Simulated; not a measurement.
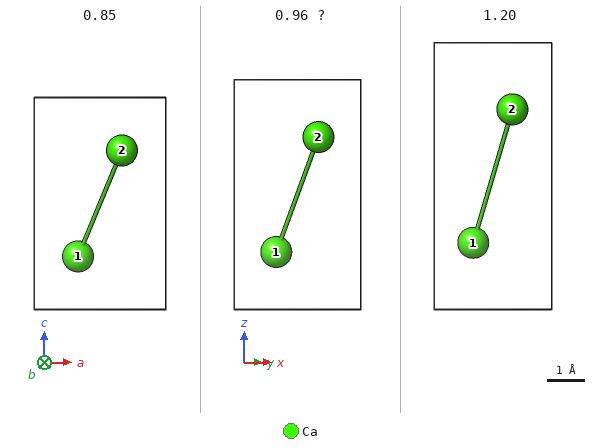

Crystalline Ca (P6_3/mmc): the ratio of the cell's length along z to its lengths across, counted as 1 for the reference, is changed at fixed volume (a c/a path), with the atoms kept at their fractional coordinates. x, y and z are the Cartesian axes of the input. The picture is a ball-and-stick view of the cell of the calculation, repeated 1 × 2 × 1 with one cell outlined, seen along the b axis.

These are results of DFT PBE, scalar-relativistic, plane waves, PAW, not measurements. Settings: plane-wave cutoff 420 eV; k-point mesh 15 × 15 × 8; occupations gaussian; smearing width 0.15 eV; no spin polarisation. Energies (free energies at the smearing named) are counted from the cell as listed in its source, which wasn't relaxed.

| axial ratio over its reference value | ΔE (meV/atom) |
| --- | --- |
| 0.85 | 56.4 |
| 0.92 | 16.6 |
| 0.96 | ? |
| 1.00 | 0.0 |
| 1.10 | 24.0 |
| 1.20 | 94.3 |

Estimate the missing energy from the other rows, and compare with the calculation.

Answer. A straight line between the two neighbours gives 8.3 meV/atom. A cubic through the four nearest rows (0.85, 0.92, 1.00, 1.10) gives, with Lagrange weights, (−0.0853)(56.4) + (0.6111)(16.6) + (0.5133)(0.0) + (−0.0391)(24.0) = 4.4 meV/atom. The calculation gives 4.6 meV/atom, so the cubic is 0.2 meV/atom too low and the straight line 3.7 meV/atom too high, as the curve bends upwards here.

The whole profile:

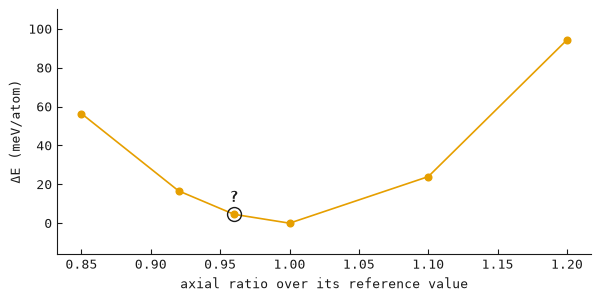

Cost: 6 of the runs behind this (PBE single point; inputs of 2 atoms) needed 3.1 to 4.5 s of wall time each (median 3.8 s), on one thread (processor not recorded). Launch command: `dft run input.yaml --threads 1 --pin off --max-ram 1228MiB --backend cpu --events-out ev --progress --plain --runs-dir out`. The program was a development build.
